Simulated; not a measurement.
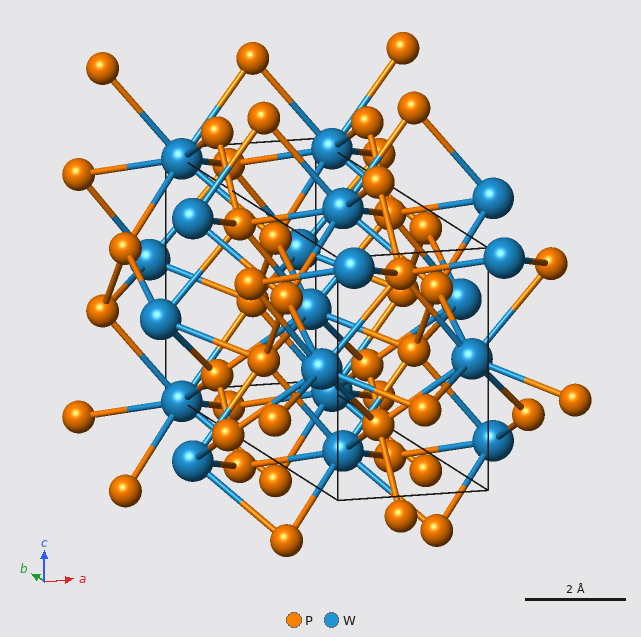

Ball-and-stick drawing of the structure, looking slightly off an axis. One conventional unit cell is framed, with atoms on its boundary repeated. Periodic images bonded to atoms of the box are shown as well.

P2W, space group Cmc2_1 (No. 36), a = 3.187 Å, b = 11.220 Å, c = 5.001 Å, α = 90.00°, β = 90.00°, γ = 90.00°. Origin of the cell: a structure as deposited in the Crystallography Open Database. Earlier steps of the study, as a rule a relaxation of our own, may have changed the cell and positions, so they can lie some per cent off the listed ones. It went into a calculation with the program.

This one geometry was computed with an electronic-structure code (DFT, plane waves, PAW) at five levels of theory: PBEsol, r2SCAN, LDA, PBE with spin-orbit coupling and PBE.

Q: Which level gives the highest pressure at this volume, and what does that say about its equilibrium volume?

A: Highest: PBE with spin-orbit coupling (0.0 GPa) and PBE (0.0 GPa), which points to the largest equilibrium volume. Lowest, with the smallest volume: LDA (-8.7 GPa). Levels within 0.5 GPa of each other can't be told apart.

Q: How does the band gap change with the level of theory?

A: All levels give a metal.

Q: Collect the results in a table.

A:
| level | cutoff (eV) | k-mesh of the run's cell | gap (eV) | pressure (GPa) |
| --- | --- | --- | --- | --- |
| PBEsol | 420 | 10×10×6 | metal | -5.6 |
| r2SCAN | 500 | 10×10×6 | metal | -2.1 |
| LDA | 420 | 10×10×6 | metal | -8.7 |
| PBE with spin-orbit coupling | 420 | 10×10×6 | metal | 0.0 |
| PBE | 420 | 10×10×6 | metal | 0.0 |

Gaps are taken on the k-mesh, the band path or extra points of each run.

Wall times with 6 atoms in the input: LDA single point, 10 s; PBEsol single point, 10 s; r2SCAN single point, 23 s; PBE single point, 72 s; PBE single point with spin-orbit coupling, 78 s. They ran on 4 threads of Arm Neoverse V1. Launch command: `dft run input.yaml --threads 4 --pin off --max-ram 7168MiB --backend cpu --events-out ev --progress --plain --runs-dir out`. This isn't a like-for-like benchmark. The hosts were shared, so the times are rough. The program was a development build.
